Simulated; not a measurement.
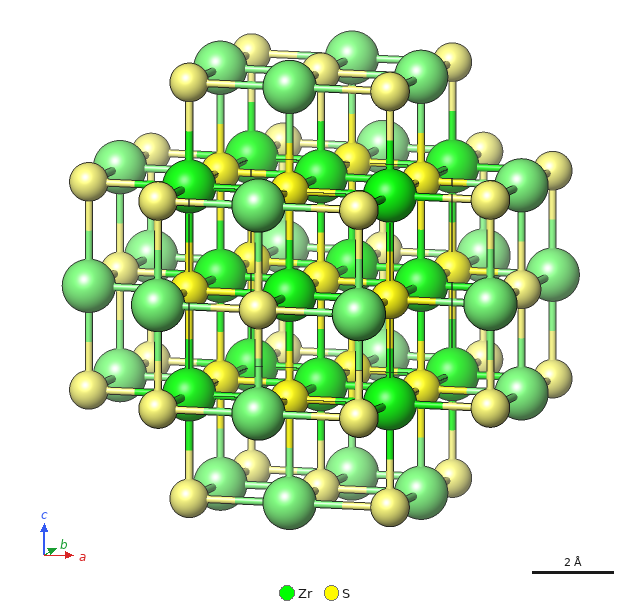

Crystal structure, ball-and-stick style, seen slightly off an axis. Lines trace the edges of the conventional unit cell. Atoms of adjacent cells appear where they bond to atoms in the box, in fainter colours.

Bonds shown: S–Zr up to 3.29 Å (cut-off distances).

> Find the formula by counting the atoms in the cell.

ZrS. The cell holds 4 Zr, 4 S, counting shared atoms by their share.

> Which of the 230 space groups is it?

Fm-3m (No. 225), with Zr on 4a and S on 4b.

> Give the prototype.

Rock salt (NaCl type).

> What are the neighbours of Zr?

Six S in an octahedral arrangement at about 2.6 Å. Not all metal-metal contacts are counted.

It goes back to a structure as deposited in the Crystallography Open Database. The structure drawn was relaxed with the program, DFT r2SCAN, scalar-relativistic, plane waves, PAW.

Cost: a run of the r2SCAN cell relaxation behind this (2 atoms in its input) took 12 s of wall time on one thread of Intel Xeon 6975P-C (Granite Rapids), with a peak memory of 0.52 GiB. The host was shared with other jobs. The program was a development build.
